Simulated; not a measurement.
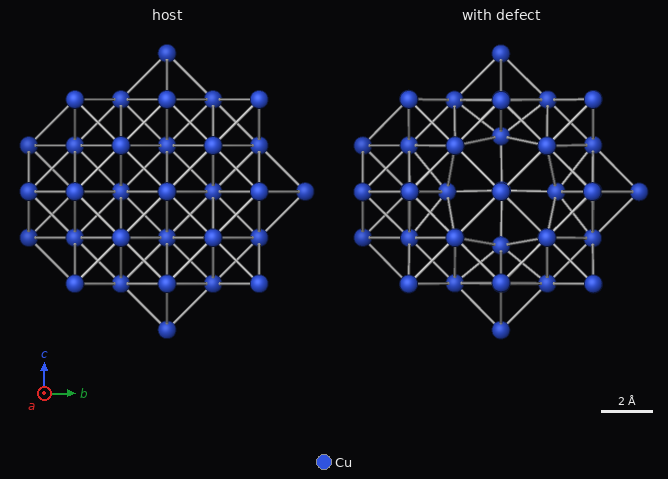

Left: perfect Cu. Right: the same region with one point defect, after relaxing the atoms in a supercell of 27 sites. The picture is a ball-and-stick view of the atoms within 6.0 Å of one point, in a slice 4.2 Å thick across the line of sight, seen along the a axis.

Level of theory: DFT PBE, scalar-relativistic, plane waves, PAW. Settings: plane-wave cutoff 420 eV; k-point mesh 4 × 4 × 4; occupations gaussian; smearing width 0.1 eV; no spin polarisation. The cell is small and the k-mesh coarse, so the numbers are rough. The axes drawn are those of the host's conventional cell.

What kind of defect was made?

An extra copper atom is put between the host's atoms (an interstitial).

The charge state of the cell is 0.

What does the relaxation do around it?

The Cu atom starts at a place that has, in the undisturbed host, about 6 Cu at 1.81 Å around it and ends with 6 Cu at 2.13 to 2.19 Å. Of the host's atoms, a copper atom moves furthest from its site, by 0.42 Å. The Cu atom itself moves about 0.06 Å from where it was put, the exact value depending on how a shift of the host is counted.

Wall times, where recorded: PBE single point (27 atoms), 13 s; PBE relaxation (28 atoms), 14 min. They ran on 4 threads of Intel Xeon at 2.7 GHz. Each time covers all that its run computed. The machines were shared, so the times are rough. The program was a development build.
